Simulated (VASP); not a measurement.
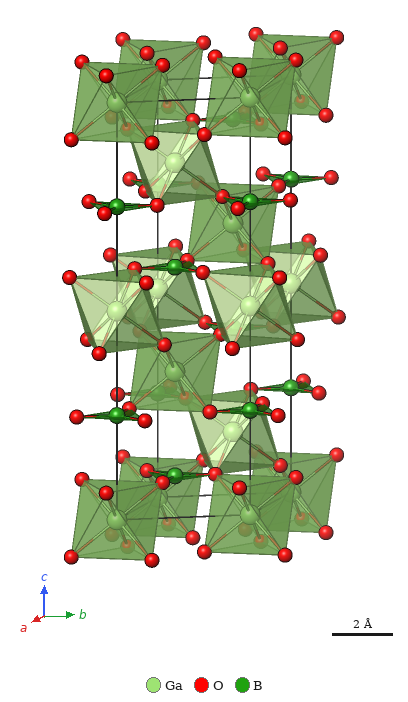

The structure (polyhedral view of the cell 3 times as large as that of the calculation, set on its symmetry axes, seen slightly off an axis; polyhedra are completed across the faces of the cell).

## Dielectric calculation, with input and output: GaBO3 (part 1 of 2)

The run: dielectric calculation of GaBO3 (10 atoms in the cell). Method and program: Kohn-Sham DFT of a periodic cell, LDA, VASP PAW LDA potentials, recommended, no spin polarisation (VASP 6.6.1).

The structure derives from an entry of the Crystallography Open Database. It belongs to a series of runs on one base structure; here: grid = ENCUT=340 k=4x4x4 EDIFF=1e-08 PREC=Accurate LREAL=False SIGMA=0.01.

INCAR
```
SYSTEM = GaBO3
  PREC = Accurate
  ENCUT = 340
  EDIFF = 1E-8
  ISMEAR = 0
  SIGMA = 0.01
  LREAL = .FALSE.
  LASPH = .TRUE.
  NELM = 100
  ALGO = Normal
  ISIF = 2
  LWAVE = .FALSE.
  LCHARG = .FALSE.
  LEPSILON = .TRUE.
```

KPOINTS
```
Automatic mesh
0
G
  4 4 4
  0 0 0
```

POSCAR
```
GaBO3
1.0
    2.2829500000      1.3180617970      4.7254666667
   -2.2829500000      1.3180617970      4.7254666667
    0.0000000000     -2.6361235941      4.7254666667
Ga O B
2 6 2
Direct
    0.5000000000      0.5000000000      0.5000000000
    0.0000000000      0.0000000000      0.0000000000
    0.7500000000      0.0520100000      0.4479900000
    0.0520100000      0.4479900000      0.7500000000
    0.4479900000      0.7500000000      0.0520100000
    0.2500000000      0.9479900000      0.5520100000
    0.9479900000      0.5520100000      0.2500000000
    0.5520100000      0.2500000000      0.9479900000
    0.7500000000      0.7500000000      0.7500000000
    0.2500000000      0.2500000000      0.2500000000
```

Command:
```bash
cat potpaw_LDA.64/Ga_d/POTCAR potpaw_LDA.64/O/POTCAR potpaw_LDA.64/B/POTCAR > POTCAR
mpirun -np 1 vasp_std > vasp.out
```

OSZICAR
```
N       E                     dE             d eps       ncg     rms          rms(c)
DAV:   1     0.631177877445E+03    0.63118E+03   -0.26752E+04  1232   0.212E+03
DAV:   2     0.399879461291E+01   -0.62718E+03   -0.60177E+03  1232   0.566E+02
DAV:   3    -0.828444378541E+02   -0.86843E+02   -0.86018E+02  1216   0.178E+02
DAV:   4    -0.865671893009E+02   -0.37228E+01   -0.37145E+01  1360   0.426E+01
DAV:   5    -0.866577479138E+02   -0.90559E-01   -0.90530E-01  1256   0.588E+00    0.158E+01
DAV:   6    -0.795916907034E+02    0.70661E+01   -0.23619E+01  1736   0.610E+01    0.571E+00
DAV:   7    -0.793263991350E+02    0.26529E+00   -0.17182E+00  1248   0.792E+00    0.341E+00
DAV:   8    -0.792110285455E+02    0.11537E+00   -0.38307E-01  1352   0.463E+00    0.583E-01
DAV:   9    -0.792078141034E+02    0.32144E-02   -0.16061E-01  1584   0.416E+00    0.539E-01
DAV:  10    -0.792016956486E+02    0.61185E-02   -0.32848E-02  1536   0.189E+00    0.619E-02
[... 126 further cycles ...]
RMM:   2    -0.600813354788E+00   -0.22508E+00   -0.22057E-01  1956   0.162E+00    0.115E+00
RMM:   3    -0.582009799005E+00    0.18804E-01   -0.27003E-02  1917   0.711E-01    0.661E-01
RMM:   4    -0.594102925044E+00   -0.12093E-01   -0.22697E-02  2004   0.704E-01    0.821E-02
RMM:   5    -0.595582188372E+00   -0.14793E-02   -0.10800E-03  1897   0.169E-01    0.134E-02
RMM:   6    -0.596348302925E+00   -0.76611E-03   -0.86036E-05  2054   0.475E-02    0.557E-03
RMM:   7    -0.596332042663E+00    0.16260E-04   -0.92558E-06  2073   0.138E-02    0.103E-03
RMM:   8    -0.596369262995E+00   -0.37220E-04   -0.12144E-06  2080   0.435E-03    0.311E-04
RMM:   9    -0.596372940414E+00   -0.36774E-05   -0.41987E-07  2128   0.155E-03    0.116E-04
RMM:  10    -0.596371998543E+00    0.94187E-06   -0.30355E-07  2106   0.777E-04    0.291E-05
RMM:  11    -0.596372019067E+00   -0.20524E-07   -0.30130E-07  1858   0.504E-04    0.712E-06
```

Parts of OUTCAR
```
SYSTEM = GaBO3
   PREC = Accurate
   ENCUT = 340
   EDIFF = 1E-8
   ISMEAR = 0
   LREAL = .FALSE.
   LASPH = .TRUE.
   NELM = 100
   ISIF = 2
   LEPSILON = .TRUE.

 Found     13 irreducible k-points:

 Following reciprocal coordinates:
            Coordinates               Weight
  0.000000  0.000000  0.000000      1.000000
  0.250000  0.000000  0.000000      6.000000
  0.500000  0.000000  0.000000      3.000000
  0.250000  0.250000  0.000000      6.000000
  0.500000  0.250000  0.000000     12.000000
 -0.250000  0.250000  0.000000      6.000000
   k-points           NKPTS =     13   k-points in BZ     NKDIM =     13   number of bands    NBANDS=     40
   number of dos      NEDOS =    301   number of ions     NIONS =     10
   total plane-waves  NPLWV =  46656
   dimension x,y,z NGX =    36 NGY =   36 NGZ =   36
   dimension x,y,z NGXF=    72 NGYF=   72 NGZF=   72
   ions per type =               2   6   2
   NGX,Y,Z   is equivalent  to a cutoff of  11.06, 11.06, 11.06 a.u.
   NGXF,Y,Z  is equivalent  to a cutoff of  22.12, 22.12, 22.12 a.u.
 SYSTEM =  GaBO3
   PREC   = accura    normal or accurate (medium, high low for compatibility)
   ISTART =      0    job   : 0-new  1-cont  2-samecut
   ICHARG =      2    charge: 1-file 2-atom 10-const
   ISPIN  =      1    spin polarized calculation?
   LNONCOLLINEAR =      F non collinear calculations
   LSORBIT =      F    spin-orbit coupling
   LASPH  =      T    aspherical Exc in radial PAW
   ENCUT  =  340.0 eV  24.99 Ry    5.00 a.u.   8.14  8.14  8.14*2*pi/ulx,y,z
   NELM   =    100;   NELMIN=  2; NELMDL= -5     # of ELM steps
   EDIFF  = 0.1E-07   stopping-criterion for ELM
   LREAL  =      F    real-space projection
   EDIFFG = 0.1E-06   stopping-criterion for IOM
   NSW    =      0    number of steps for IOM
   IBRION =     -1    ionic relax: 0-MD 1-quasi-New 2-CG
   NFREE  =      0    steps in history (QN), initial steepest desc. (CG)
   ISIF   =      2    stress and relaxation
   ISYM   =      2    0-nonsym 1-usesym 2-fastsym
   POTIM  = 0.5000    time-step for ionic-motion
   TEBEG  =    0.0;   TEEND  =   0.0 temperature during run
   PSTRESS=    0.0 pullay stress
   NELECT =      68.0000    total number of electrons
   NUPDOWN=      -1.0000    fix difference up-down
   EMIN   =  10.00;   EMAX   =-10.00  energy-range for DOS
   EFERMI =   0.00;   METHOD = LEGACY
   ISMEAR =     0;   SIGMA  =   0.01  broadening in eV -4-tet -1-fermi 0-gaus
   EFERMI_NEDOS =   21; number of points for ismear=-14 and -15
   IALGO  =     38    algorithm
   IMIX   =      4    mixing-type and parameters
     AMIX     =   0.40;   BMIX     =  1.00
     AMIX_MAG =   1.60;   BMIX_MAG =  1.00
  volume/ion in A,a.u.               =       8.53        57.57
  Fermi-wavevector in a.u.,A,eV,Ry     =   1.517872  2.868362 31.346936  2.303935
  Thomas-Fermi vector in A             =   2.627069
   LORBIT       =      0    0 simple, 1 ext, 2 COOP (PROOUT), +10 PAW based schemes
   GGA     = CA    functional components
   LHFCALC =     F    Hartree Fock is set to
   AEXX    =    0.0000 exact exchange contribution
   IVDW    =     0    specifies the selected vdW correction
   LEPSILON=     T    determine dielectric tensor
   LRPA    =     F    only Hartree local field effects (RPA)
 non-spin polarized calculation
 Gauss-broadening in eV      SIGMA  =   0.01
  energy-cutoff  :      340.00
  volume of cell :       85.32
 maximum number of plane-waves:      1236
 NGX is ok and might be reduce to    36
   NGX = 17   NGY = 17   NGZ = 17

--------------------------------------- Ionic step        1  -------------------------------------------

 number of electron      67.9999984 magnetization

 E-fermi :   3.6484     XC(G=0): -12.3895     alpha+bet :-13.0575

 val. band max:        3.5979868329   @ k =   0.0000   0.0000   0.0000
 cond. band min:       7.8858731619   @ k =   0.0000   0.0000   0.0000
 fundamental gap:      4.2878863291
 Fermi energy:         3.6484183796

 k-point     1 :       0.0000    0.0000    0.0000
  band No.  band energies     occupation
      1     -16.3020      2.00000
      2     -14.8059      2.00000
      3     -13.8987      2.00000
      4     -13.8987      2.00000
      5     -13.4522      2.00000
      6     -13.4522      2.00000
      7      -9.2033      2.00000
      8      -9.2033      2.00000
      9      -9.0467      2.00000
     10      -9.0467      2.00000
     11      -8.9729      2.00000
     12      -8.8774      2.00000
     13      -8.8774      2.00000
     14      -8.8613      2.00000
     15      -8.4909      2.00000
     16      -8.4909      2.00000
     17      -4.0266      2.00000
     18      -3.3661      2.00000
     19      -3.3282      2.00000
     20      -2.7371      2.00000
     21      -2.7371      2.00000
     22      -1.1027      2.00000
     23      -1.1027      2.00000
     24      -0.1674      2.00000
     25       0.0339      2.00000
     26       1.3378      2.00000
     27       1.3378      2.00000
     28       2.2152      2.00000
     29       2.2152      2.00000
     30       2.6847      2.00000
     31       2.8512      2.00000
     32       2.8512      2.00000
     33       3.5980      2.00000
     34       3.5980      2.00000
     35       7.8859      0.00000
     36       9.8067      0.00000
     37      10.8020      0.00000
     38      13.4380      0.00000
     39      13.7728      0.00000
     40      13.7728      0.00000

 k-point     2 :       0.2500    0.0000    0.0000
  band No.  band energies     occupation
      1     -15.9904      2.00000
      2     -14.8493      2.00000
      3     -13.9748      2.00000
      4     -13.8845      2.00000
      5     -13.6995      2.00000
      6     -13.6447      2.00000
      7      -9.1276      2.00000
      8      -9.0869      2.00000
      9      -9.0226      2.00000
     10      -9.0164      2.00000
     11      -8.9457      2.00000
     12      -8.9051      2.00000
     13      -8.8962      2.00000
     14      -8.8679      2.00000
     15      -8.6988      2.00000
     16      -8.6006      2.00000
     17      -3.8841      2.00000
     18      -3.4983      2.00000
     19      -3.1448      2.00000
     20      -2.3435      2.00000
     21      -2.0274      2.00000
     22      -1.6693      2.00000
     23      -0.7645      2.00000
     24       0.0316      2.00000
     25       0.7187      2.00000
     26       1.0332      2.00000
     27       1.1507      2.00000
     28       1.6520      2.00000
     29       1.9888      2.00000
     30       2.4154      2.00000
     31       2.4782      2.00000
     32       3.0742      2.00000
     33       3.1698      2.00000
     34       3.5201      2.00000
     35       8.8999      0.00000
     36      10.1019      0.00000
     37      10.1190      0.00000
     38      12.8054      0.00000
     39      13.4294      0.00000
     40      14.2369      0.00000

 k-point     3 :       0.5000    0.0000    0.0000
  band No.  band energies     occupation
      1     -15.2651      2.00000
      2     -15.2651      2.00000
      3     -14.0527      2.00000
      4     -14.0527      2.00000
      5     -13.8223      2.00000
      6     -13.8223      2.00000
      7      -9.0057      2.00000
      8      -9.0057      2.00000
      9      -8.9698      2.00000
     10      -8.9698      2.00000
     11      -8.9012      2.00000
     12      -8.9012      2.00000
     13      -8.8934      2.00000
     14      -8.8934      2.00000
     15      -8.8479      2.00000
     16      -8.8479      2.00000
     17      -3.6596      2.00000
     18      -3.6596      2.00000
     19      -2.1508      2.00000
     20      -2.1508      2.00000
     21      -1.4768      2.00000
     22      -1.4768      2.00000
     23      -0.8226      2.00000
     24      -0.8226      2.00000
     25       0.2861      2.00000
     26       0.2861      2.00000
     27       1.4217      2.00000
     28       1.4217      2.00000
     29       2.3787      2.00000
     30       2.3787      2.00000
     31       2.6382      2.00000
     32       2.6382      2.00000
     33       3.4482      2.00000
     34       3.4482      2.00000
     35       9.5348      0.00000
     36       9.5348      0.00000
     37      11.2757      0.00000
     38      11.2757      0.00000
     39      13.6378      0.00000
     40      13.6378      0.00000

 k-point     4 :       0.2500    0.2500    0.0000
  band No.  band energies     occupation
      1     -15.9330      2.00000
      2     -14.9008      2.00000
      3     -13.9555      2.00000
      4     -13.8760      2.00000
      5     -13.8100      2.00000
      6     -13.5988      2.00000
      7      -9.1949      2.00000
      8      -9.0631      2.00000
      9      -8.9848      2.00000
     10      -8.9761      2.00000
     11      -8.9505      2.00000
     12      -8.9089      2.00000
     13      -8.8864      2.00000
     14      -8.8651      2.00000
     15      -8.7916      2.00000
     16      -8.5633      2.00000
     17      -4.0899      2.00000
     18      -3.3367      2.00000
     19      -2.6636      2.00000
     20      -2.4935      2.00000
     21      -1.8858      2.00000
     22      -1.7401      2.00000
     23      -0.9255      2.00000
     24       0.5108      2.00000
     25       0.5508      2.00000
     26       0.9107      2.00000
     27       1.0126      2.00000
     28       1.7697      2.00000
     29       1.8423      2.00000
     30       2.1489      2.00000
     31       2.6149      2.00000
     32       2.9408      2.00000
     33       3.1978      2.00000
     34       3.3022      2.00000
     35       8.8730      0.00000
     36      10.2614      0.00000
     37      10.4488      0.00000
     38      12.6605      0.00000
     39      13.0640      0.00000
     40      14.6923      0.00000
```

The VASP run behind this (10 atoms in its input) took 15 min of wall time on one MPI rank of Intel Xeon Platinum 8175M (Skylake/Cascade Lake). The host was shared with other jobs.
